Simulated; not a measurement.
```
Sn O
1.0
     0.00000    0.00000    3.80668
     3.80930    0.00000    0.00000
     0.00000    4.93646    0.00000
Sn O
2 2
Direct
  0.00000 0.50000 0.23237
  0.50000 0.00000 0.76763
  0.50001 0.50000 0.99987
  0.00001 0.00000 0.00013
```

Space group P4/nmm; a cell that goes back to a database of computed crystals (as listed there, or changed since), not necessarily the ambient phase.

Method: DFT r2SCAN, scalar-relativistic, plane waves, PAW.

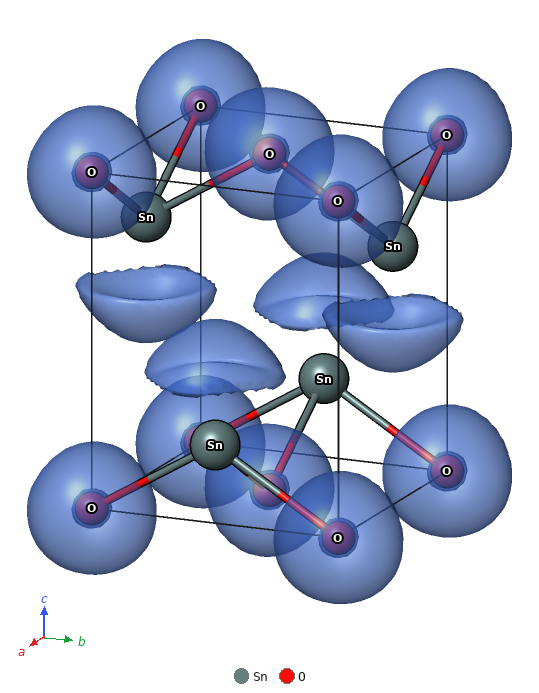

SnO. Isosurface of the electron localisation function at 0.6 (blue), seen at an oblique angle. Core shells and regions of very low density are left out. Sticks mark near contacts.

Q: Where are the electrons localised?

A: The surface consists of two lobes on Sn, pointing away from the bonds (lone pairs) and two regions wrapped around O (the valence shell of each), counted in one cell of 4 atoms. Regions shared between cells count once. Along the contacts the grid gives the following. Sn–O (2.22 Å): the ELF peaks at about 0.85 in the valence shell of O, 0.6 Å from its nucleus, and is about 0.20 at the midpoint: no localised pair shows between them.

Q: Metal or insulator at this level of theory?

A: It is gapped, with a Kohn–Sham gap of 0.36 eV on the k-point mesh (the band edges may lie off the mesh, which would make the gap smaller).
